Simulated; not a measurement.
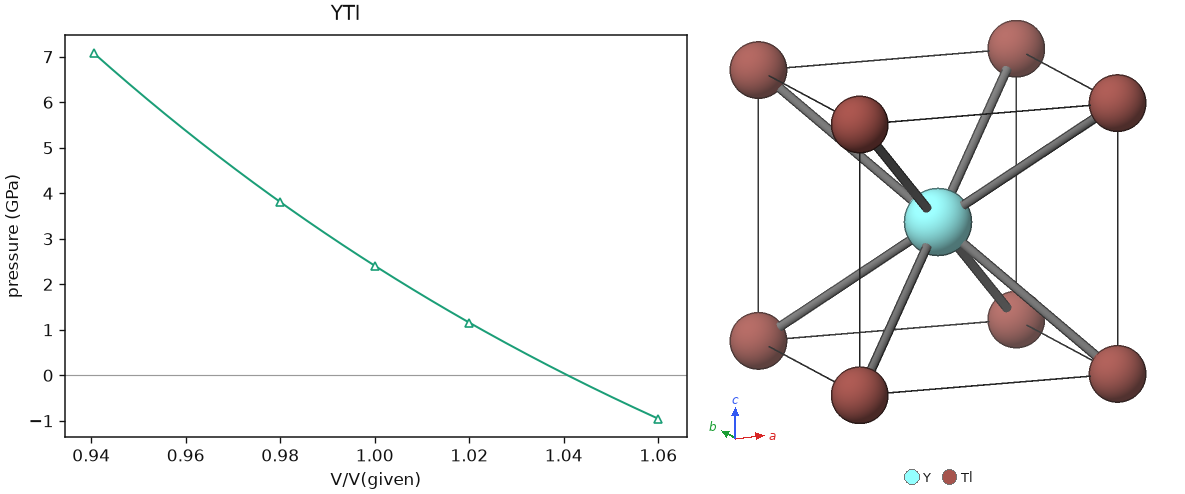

The picture above shows the pressure against V/V(given) for YTl, space group Pm-3m (No. 221). The conventional cell is drawn beside the plot.

Starting cell:
```
CELL_PARAMETERS angstrom
3.75100 0.00000 0.00000
0.00000 3.75100 0.00000
0.00000 0.00000 3.75100
ATOMIC_POSITIONS crystal
Y 0.50000 0.50000 0.50000
Tl 0.00000 0.00000 0.00000
```

Calculation: periodic Kohn-Sham DFT of a crystal at fixed atoms, scaled to the stated factor times the given cell; pressure positive in compression. Level: PBE, no spin-orbit coupling.

method frozen-core PAW; relativity scalar; k mesh 11×11×11; occupations Fermi–Dirac; smearing width 0.08 eV; wave cutoff 420 eV; PAW set soft_2.

V(given) is 26.39 Å³/atom.

**How does the pressure vary with V/V(given)?**

It falls from 7.084 GPa at V/V(given) 0.941 to −0.954 GPa at 1.060, and changes sign near 1.042.

**What does the calculation give for the volume at zero pressure from a fit of the pressures?**

27.5 Å³/atom.

**What does the calculation give for the bulk modulus from that fit?**

54.3 GPa.

Note: no spin-orbit coupling on heavy atoms.

Run times: 5 timed runs behind this (inputs of 2 atoms) took 4.1 to 12 s of wall time each (median 4.2 s), on one thread (processor not recorded). The program was a development build.
